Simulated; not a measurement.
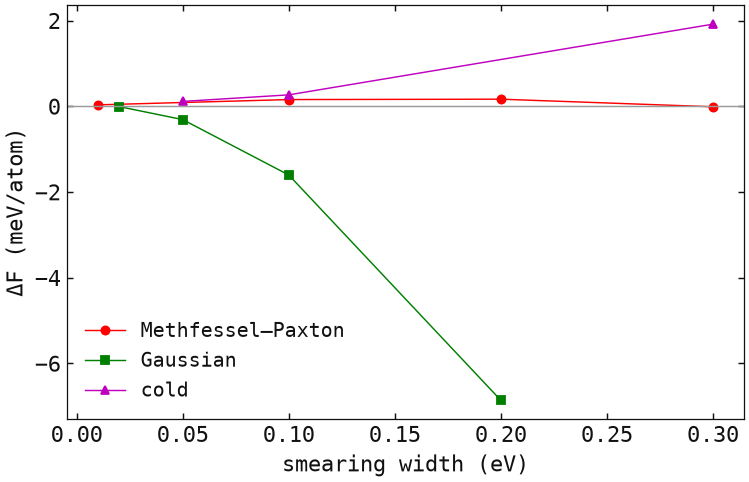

Free energy against smearing width for several smearing schemes.
TiAl3 (Pmm2, 4 atoms in the cell); the program, DFT PBEsol, scalar-relativistic, plane waves, PAW; cutoff 420 eV, 14×10×10 k-mesh.
ΔF is counted from the tetrahedron result.

Q: How far does each scheme shift the free energy at its largest width?

A: Methfessel–Paxton smearing: within 1 meV/atom of zero at 0.3 eV. Gaussian smearing: −6.9 meV/atom at 0.2 eV. Cold smearing: 1.9 meV/atom at 0.3 eV. Plain smearing lowers the free energy by a term of second order in the width; Methfessel–Paxton and cold smearing are built to cancel that term.

Timing: 12 timed runs behind this (PBEsol single point) needed 16 to 35 s of wall time each (median 24 s), on one thread of Intel Xeon Platinum 8488C (Sapphire Rapids) or virtual AMD Turin (Zen 5). Shared hosts; development build.
